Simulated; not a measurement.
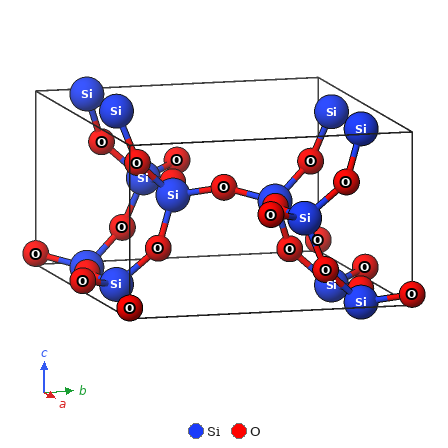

System: SiO₂, space group Ima2 (No. 46). The picture shows the conventional cell.

Input of the run:
```
crystal:
  lattice:
    - [-4.9406015829, 4.283826903, 2.5613435002]
    - [4.9406015829, -4.283826903, 2.5613435002]
    - [4.9406015829, 4.283826903, -2.5613435002]
  atoms:
    - { symbol: Si, position: [0.8496191692, 0.4072096179, 0.2575188837] }
    - { symbol: Si, position: [0.1496907342, 0.5921002855, 0.7424811163] }
    - { symbol: Si, position: [0.8496191692, 0.0921002855, 0.9424095513] }
    - { symbol: Si, position: [0.1496907342, 0.9072096179, 0.0575904487] }
    - { symbol: O, position: [0.5037313821, 0.231690032, 0.154038694] }
    - { symbol: O, position: [0.077651338, 0.3496926881, 0.845961306] }
    - { symbol: O, position: [0.5037313821, 0.8496926881, 0.7720413501] }
    - { symbol: O, position: [0.077651338, 0.731690032, 0.2279586499] }
    - { symbol: O, position: [0.8774325399, 0.2261072557, 0.1513252842] }
    - { symbol: O, position: [0.0747819716, 0.7261072557, 0.8486747158] }
    - { symbol: O, position: [0.9377801207, 0.4377801207, 0.5] }
    - { symbol: O, position: [0.9377801207, 0.9377801207, 0.0] }
basis:
  ecutwfc: 420
kpoints:
  mp_grid: { grid: [6, 6, 6] }
hamiltonian:
  xc: pbesol
scf:
  occupations: { method: fixed }
output:
  eigenvalues: true
phonons:
  method: dfpt
  dielectric: true
  rigid_motions: translations
```

Command:
```bash
dft run input.yaml --threads 4 --pin off --max-ram 12288MiB --backend cpu --events-out ev --progress --plain --runs-dir out
```

Calculation: infrared-active and silent optical phonons at the zone centre of an insulator with atoms at rest in the given cell, intensity summed over the level, zero macroscopic field, imaginary frequencies are negative; PAW. Level: PBEsol, no spin polarisation.

| setting | value |
| --- | --- |
| wave cutoff | 420 eV |
| k mesh | 6×6×6 |
| occupations | fixed |
| pressure | 0 GPa |

Describe the result: the infrared spectrum of the zone-centre phonons.

The strongest infrared line is at 1050.1 cm⁻¹, followed by 1064.5 (99 % of it), 1076.8 (91 % of it) and 417.0 (22 % of it).

| frequency (cm⁻¹) | infrared ((D/Å)²/amu) |
| --- | --- |
| 75.9 | 0.013 |
| 93.3 | 0.004 |
| 123.2 | 0.009 |
| 211.9 | 0.039 |
| 254.6 | 0 |
| 255.3 | 0.084 |
| 255.6 | 0.013 |
| 269.8 | 0 |
| 279.4 | 0.238 |
| 313.2 | 0 |
| 336.1 | 0.471 |
| 357.1 | 0.479 |
| 386.7 | 10.7 |
| 389.9 | 0 |
| 393.6 | 4.55 |
| 417.0 | 13 |
| 445.4 | 6.05 |
| 469.7 | 2.98 |
| 603.4 | 4.66 |
| 666.3 | 0 |
| 675.0 | 2.35 |
| 770.0 | 2.26 |
| 772.5 | 1.79 |
| 778.5 | 0 |
| 782.1 | 0.215 |
| 1047.2 | 0.076 |
| 1050.1 | 59.9 |
| 1054.9 | 0 |
| 1064.5 | 59.5 |
| 1076.8 | 54.8 |
| 1147.5 | 0 |
| 1168.8 | 3.83 |
| 1202.5 | 0.176 |

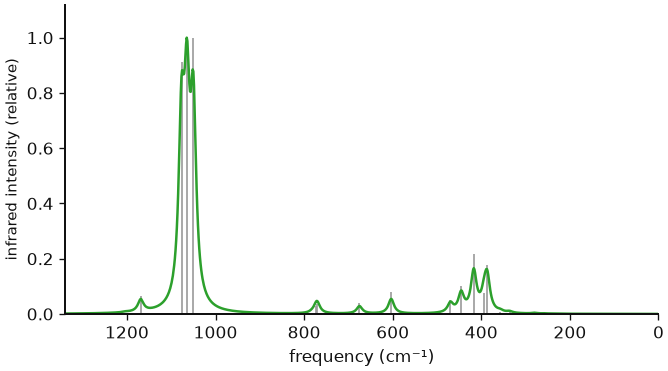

Lines are broadened by Lorentzians of 15 cm⁻¹ full width; the spectrum is scaled to its strongest line. These are zero-field (TO) frequencies; inactive modes don't show.

Cost: the PBEsol phonon run behind this took 12 min (wall time) on 4 threads of Arm Neoverse V1, with a peak memory of 4.2 GiB. The host was shared with other jobs. The program was a development build.
